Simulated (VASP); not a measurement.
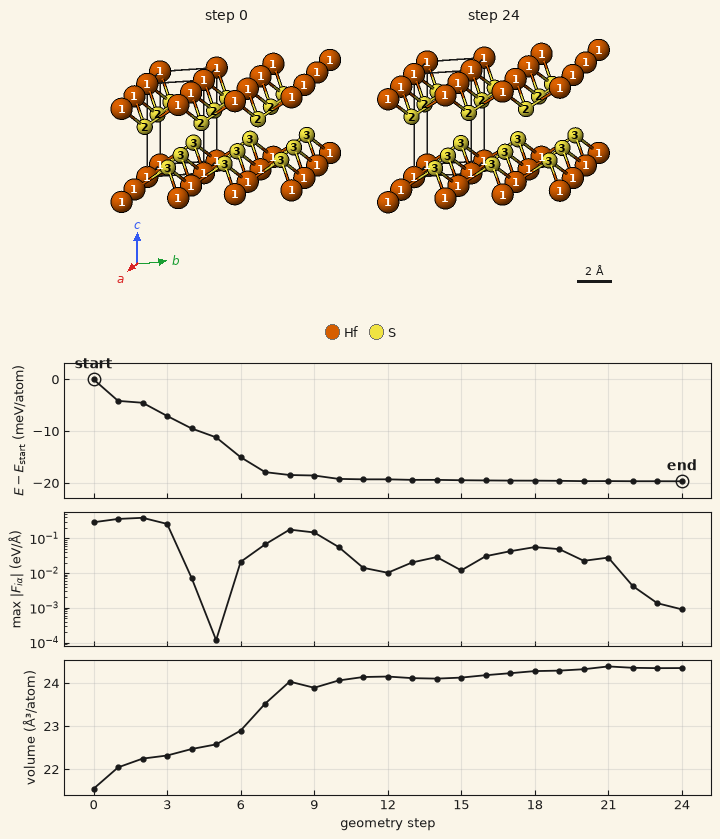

First and last geometry of a relaxation of crystalline HfS₂ (set up in P-3m1), with the history of the run. Style: ball-and-stick. Shown: the cell of the calculation, repeated 3 × 3 × 1 with one cell outlined, slightly off an axis.

The run lets cell and atoms move.

Computed with Kohn-Sham DFT of a periodic cell, HSE06, VASP PAW PBE potentials, recommended (VASP 6.6.1).

Input
```
PREC = Accurate ; ENCUT = 520
EDIFF = 1E-6 ; ISMEAR = 0
SIGMA = 0.03 ; LREAL = F
LASPH = T ; NELM = 80
ALGO = Normal ; ISIF = 3
LWAVE = F ; LCHARG = F
GGA = PE ; LHFCALC = T
HFSCREEN = 0.2 ; PRECFOCK = Fast
IBRION = 2 ; NSW = 25
EDIFFG = -0.01 ; KPAR = 4
ISTART = 1
```

Launched with:
```bash
cat potpaw_PBE.64/Hf_pv/POTCAR potpaw_PBE.64/S/POTCAR > POTCAR
cp INCAR.step1 INCAR
mpirun -np 4 vasp_std > vasp.out
cp INCAR.step2 INCAR
mpirun -np 4 vasp_std > vasp.out
```

What do the curves and the structures tell?

Answer. The relaxation stopped without meeting its thresholds, so the last structure isn't shown to be converged. The largest moves relative to the cell, 0.18 Å, are those of S2 and S3. S3 goes along −c. Hf stays in place. The drawn cell changes as follows: a = b 3.597 → 3.634 Å (+1.0 %), c 5.770 → 6.386 Å (+10.7 %); the volume changes by +13.0 %. The space group stays P-3m1 (No. 164). After 24 geometry steps the energy has fallen by 19.7 meV per atom. The largest force component goes from 0.29 to 0.0009 eV/Å. Pressure: 1.17 GPa at the start and 0.03 GPa at the end. The volume changes by over a tenth within one run on a fixed set of plane waves, so the end point should be relaxed again from the new cell.

```csv
step,"E − E(0), meV/atom","largest force component, eV/Å","pressure, GPa","volume, Å³/atom"
0,0.00,0.2909,1.17,21.549
1,-4.15,0.3626,-0.44,22.044
2,-4.51,0.3908,-1.06,22.248
3,-7.06,0.2608,-0.61,22.320
4,-9.47,0.0072,0.32,22.470
5,-11.18,0.0001,0.30,22.578
6,-15.01,0.0210,0.32,22.898
7,-17.89,0.0672,0.49,23.523
8,-18.44,0.1787,-0.69,24.035
9,-18.54,0.1479,-0.42,23.892
10,-19.19,0.0563,-0.21,24.061
11,-19.28,0.0142,-0.13,24.141
12,-19.28,0.0102,-0.13,24.152
13,-19.38,0.0203,0.14,24.115
14,-19.38,0.0289,0.23,24.104
15,-19.45,0.0120,0.21,24.127
16,-19.49,0.0307,0.13,24.184
17,-19.52,0.0427,0.01,24.229
18,-19.53,0.0561,-0.12,24.278
19,-19.56,0.0489,-0.10,24.289
20,-19.63,0.0226,-0.03,24.322
21,-19.62,0.0280,0.10,24.387
22,-19.64,0.0042,0.00,24.355
23,-19.64,0.0014,-0.01,24.346
24,-19.65,0.0009,0.03,24.349
```

Limits of the set-up: without a dispersion correction the spacing of layers or molecules that only dispersion holds together is unreliable.

The HSE06 cell relaxation behind this (3 atoms in its input) lasted 67 min of wall time on 4 MPI ranks of AMD EPYC 9R14 (Zen 4). The host was shared with other jobs.
